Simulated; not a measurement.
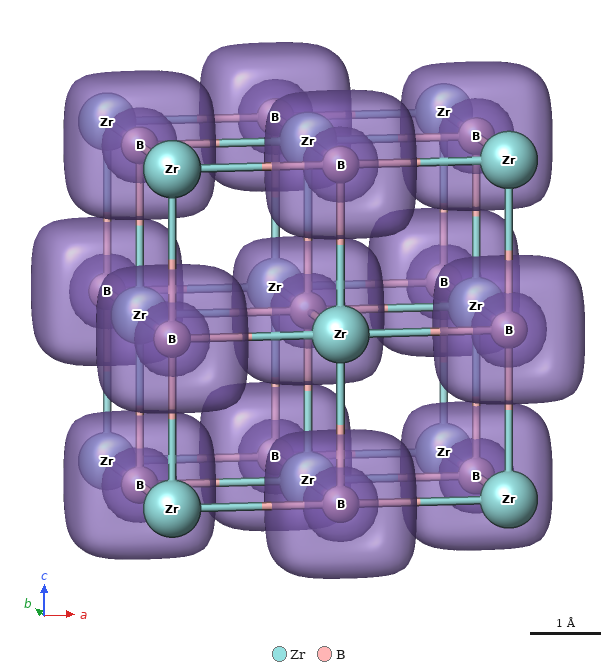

*ZrB. Isosurface of the ELF at 0.55 (purple), seen slightly off an axis. Only the valence region is drawn (cores and ρ < 0.01 e/Å³ removed). Sticks mark near contacts.*

Space group Fm-3m; a structure taken from a database or generated by program, which may or may not match a known phase; computed without spin polarisation.

All numbers below come from DFT PBE, scalar-relativistic, plane waves, PAW.

Core electrons are frozen (PAW), and the valence fields are smoothed inside the atomic spheres.

> Where are the electrons localised?

The surface consists of four regions wrapped around B (the valence shell of each), counted in one cell of 8 atoms. Any copies at cell faces, edges or corners count once. Along the contacts the grid gives the following. Zr–B (2.45 Å): the ELF peaks at about 0.75 in the valence shell of B, 0.8 Å from its nucleus, and is about 0.25 at the midpoint.

Run time: the PBE cell relaxation behind this (2 atoms in its input) took 23 s (wall time) on one thread of Arm Neoverse V1, with a peak memory of 0.39 GiB. The host was shared, so the time is rough. The program was a development build.
